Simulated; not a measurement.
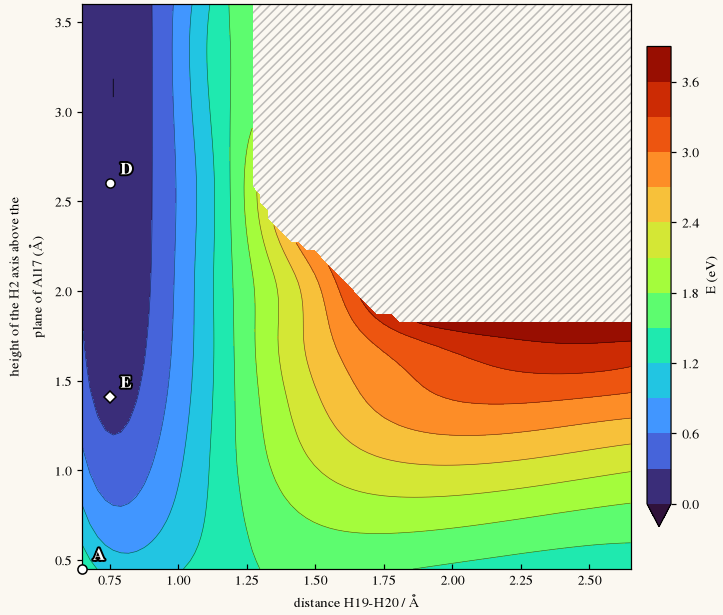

H₂ on an Al(101) slab cut from the P6_3/mmc phase, its upper half relaxed before the scan (18 atoms of substrate and one adsorbate in a 2 × 1 cell). H2 lies flat over one site of a rigid substrate while its bond length and height are varied; it sits over a hollow site, heights counted from the top plane, its axis along the second surface vector. First axis: distance H19-H20. Second axis: height of the H2 axis above the plane of Al17. Grid: 8 × 9 points. At 15 points there is no value (left out: too close to the surface, or the stretched molecule far from it). Points are written as (first, second). Energies: eV, counted from the lowest grid point. Method: DFT PBE, scalar-relativistic, plane waves, PAW. Settings: cutoff 420 eV, k-mesh 5×3×1, gaussian smearing 0.1 eV, no spin polarisation.

Drawn: filled contours, hatched blanks where no value was computed, lettered points. Between grid points the surface is interpolated.

> Is E the lowest point of the computed grid?

No. E lies 0.19 eV above the lowest grid point, which is at (0.750 Å, 3.00 Å).

> Rank the lettered points by energy, lowest first.

D (0.0038 eV), E (0.19 eV), A (1.44 eV).

PAW datasets: the set soft_1.

Cost: the run behind this (20 atoms in its input) took 68 min of wall time on one thread of Arm Neoverse V1. The command was `dft run input.yaml --threads 1 --pin off --max-ram 3072MiB --backend cpu --events-out ev --progress --plain --runs-dir out`. The host was shared with other jobs. The program was a development build.
